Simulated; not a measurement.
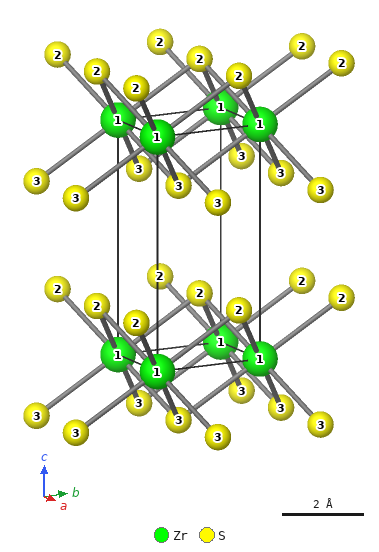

Reference structure: solid ZrS2 (set up in P-3m1). A ball-and-stick model of the cell of the calculation, seen slightly off an axis.

The calculation used DFT, PBEsol, PAW with the program's default frozen-core files, scalar-relativistic. (plane-wave cutoff 420 eV; k-point mesh 10 × 10 × 5; occupations fermi dirac; smearing width 0.01 eV; no spin polarisation)

Change: All lengths are scaled by +0.7 % (volume +2.0 %), the atoms keeping their fractional coordinates. No relaxation follows.

### Predict the response.

The energy rises by 3.7 meV per atom. Pressure: −0.4 GPa before, −2.2 GPa after. The principal stresses (compression positive) are −2.0 GPa along c and −2.3 GPa across it. The largest forces, 0.3 eV/Å, act on S2 and S3; on S2 it points along −c. Some distances before and after: S–Zr 2.553 → 2.570 Å. The space group stays P-3m1 (No. 164).

Limits of the set-up: without a dispersion correction the spacing of layers or molecules that only dispersion holds together is unreliable.

Timing: of two timed runs behind this (inputs of 3 atoms), the shorter took 3.1 s of wall time and the longer 20 s, on one thread of Intel Xeon 6975P-C (Granite Rapids). The hosts were shared, and the program was a development build.
